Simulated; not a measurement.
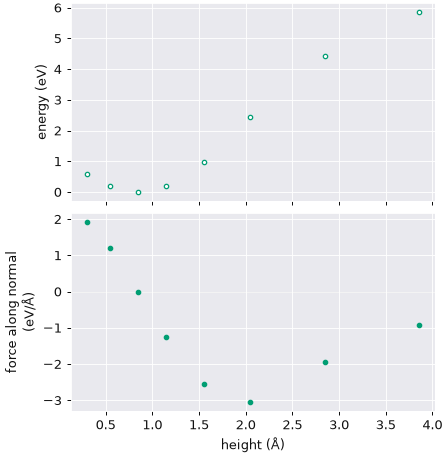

The picture above shows the energy and force along normal against height for F lifted off a slab of content Ca₂Si₄.

The given structure:
```xyz
7
Lattice="3.8939 0.0000 0.0000 -1.9469 3.3722 0.0000 0.0000 0.0000 26.8203" Properties=species:S:1:pos:R:3 pbc="T T T"
Si    0.0000    2.2481    8.4999
Si    1.9470    1.1241    9.3530
Ca    0.0000    0.0000   11.3911
Si    0.0000    2.2481   13.4539
Si    1.9470    1.1241   14.1834
Ca    0.0000    0.0000   16.0900
F     0.0000    2.2481   16.9408
```

Method: energy and normal force of an adatom against its height over the highest atom of the given rigid slab, above the lowest point of a coarse grid of places, energies count from that point, plane waves with PAW datasets, Γ-centred k mesh. Level: PBE, no spin polarisation.

wave cutoff 420 eV; k mesh 9×9×1; occupations Gaussian; smearing width 0.1 eV; boundary dipole corrected; adsorbate F.

Question: Where is the energy lowest, and are there other minima?

Answer: The lowest computed point is at height 0.851 Å (0.000 eV), and no other minimum shows.

Question: Read off the course of the force along normal.

Answer: It goes from 1.923 eV/Å at height 0.301 Å to −0.926 eV/Å at 3.851 Å, not monotonically, with a low of −3.047 eV/Å at 2.051 Å, and changes sign near 0.8 Å.

Note: no spin polarisation, a magnetic state may lie lower; without spin the lifted atom lies too high.

Wall-clock times with 7 atoms in the input: PBE single point (7 runs), 15 to 42 s each; PBE relaxation, 52 s. They ran on one thread (processor not recorded). This isn't a like-for-like benchmark. The program was a development build.
